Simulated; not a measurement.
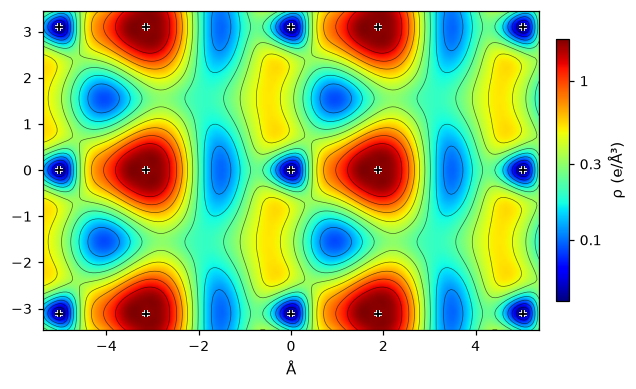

The valence electron density on a plane through atoms (crosses mark nuclei in the plane).

These are results of DFT, HSE06, plane waves, PAW, not measurements.

Candidates:
A. Ga2O3, a = 12.38 Å, b = 3.07 Å, c = 5.87 Å, α = 90.00°, β = 103.81°, γ = 90.00°. Space group C2/m; a structure from a database of computed crystals, not necessarily the ambient phase; started from the database structure prototype, which need not be the ambient phase; changed on purpose from its base cell (hydrostatic strain +1.0%); computed pressure about −5 GPa in this cell.
B. In2O3, a = 5.45 Å, b = 5.45 Å, c = 14.42 Å, α = 90.00°, β = 90.00°, γ = 120.00°. Space group R-3c; started from the corundum prototype, which need not be the ambient phase; changed on purpose from its base cell (hydrostatic strain -1.0%); computed pressure about 5 GPa in this cell.
C. SiC, a = 3.11 Å, b = 3.11 Å, c = 10.06 Å, α = 90.00°, β = 90.00°, γ = 120.00°. Space group P6₃mc; started from the 4H polytype prototype, which need not be the ambient phase; changed on purpose from its base cell (epitaxial xy strain +1.0%); computed pressure about −5 GPa in this cell.

**Which candidate gave the map?**

Candidate C: SiC on the (11̄0) plane of the conventional cell, which holds Si and C. Si–C (1.89 Å): the density is about 0.89 e/Å³ at the midpoint.

Run times: 3 timed runs behind this (HSE06 single point; inputs of 8 to 10 atoms) took 22 s to 2.5 min of wall time each, on one NVIDIA H100 GPU, with 2 threads of AMD EPYC 7R13 (Zen 3). The hosts were shared, and the program was a development build.
